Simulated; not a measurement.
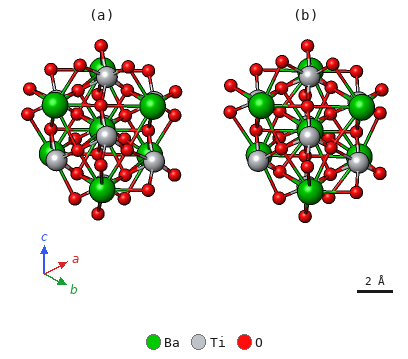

The structure of crystalline BaTiO$_{3}$ (set up in P1) before (left) and after (right) a relaxation, at one scale.

Style: ball-and-stick. Shown: the atoms within 5.0 Å of the atom that moves most (axes of the cell of the calculation), from a free direction.

Case: input fault: a relaxation cut at too few steps.

Computed with an electronic-structure code, DFT PBE, scalar-relativistic, plane waves, PAW. Set-up: plane-wave cutoff 420 eV; k-point mesh 6 × 6 × 6; occupations gaussian; smearing width 0.02 eV; no spin polarisation; cell and atoms relaxed; force threshold 0.005 eV/Å; at most 2 steps.

**Summarise the run.**

The relaxation stopped without meeting its thresholds, so the last structure isn't shown to be converged. It used up its limit of 2 steps. The atom that moves furthest relative to the cell is the Ba atom (0.20 Å along [3 2 −2]). Largest moves by element: Ba 0.20 Å, O 0.17 Å, Ti 0.14 Å. The drawn cell changes as follows: a 4.004 → 4.076 Å (+1.8 %), b 4.004 → 4.129 Å (+3.1 %), c 4.004 → 4.058 Å (+1.4 %), β 89.9° → 90.0°, γ 89.9° → 89.4°; the volume changes by +6.4 %. Among the contacts that change: Ba–Ti 3.296 → 3.640 Å, Ba–O 2.648 → 2.979 Å, Ba–Ti 3.367 → 3.653 Å, Ba–O 2.745 → 3.028 Å. Bond angles that change, for instance: Ti–O–Ti 159.6° → 171.3°, O–Ti–O 159.6° → 171.3°, Ti–O–Ti 161.7° → 172.6°. The space group stays P1 (No. 1). The energy falls by 0.275 eV per cell of the calculation in 1 geometry step. Largest force component: 1.8 eV/Å at the start, 0.81 eV/Å at the end. Pressure: 5.57 GPa at the start and −3.16 GPa at the end. Cost: 52 s on 1 thread of Arm Neoverse V1, on a shared host, peak memory 0.48 GiB.
